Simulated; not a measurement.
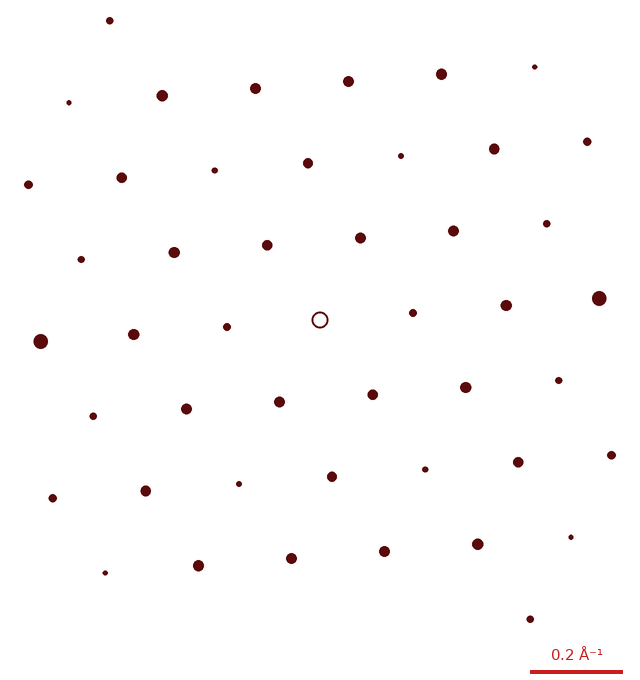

The pattern is a kinematic simulation for 200 kV electrons (no multiple scattering; isotropic B = 0.8 Å²).

It belongs to MoCl₃, space group C2/m (No. 12), a = 6.09 Å, b = 9.74 Å, c = 6.30 Å, β = 108.13°. Structure: the input geometry of an electronic-structure calculation (not necessarily at equilibrium).

Question: Which low-index zone axis gives this pattern?

Answer: The spots form a centred rectangular net with both shortest vectors at d = 4.98 Å, 61.4° apart. They index as 1 -1 0 and 1 1 0, so the zone axis is [001].

Question: Which reflections of this zone are missing, and why?

Answer: The lattice centring (C) removes all reflections that break h + k = 2n.

The calculation behind this (8 atoms in its input) needed 24 s (wall time) on 2 threads (processor not recorded). The program was a development build.
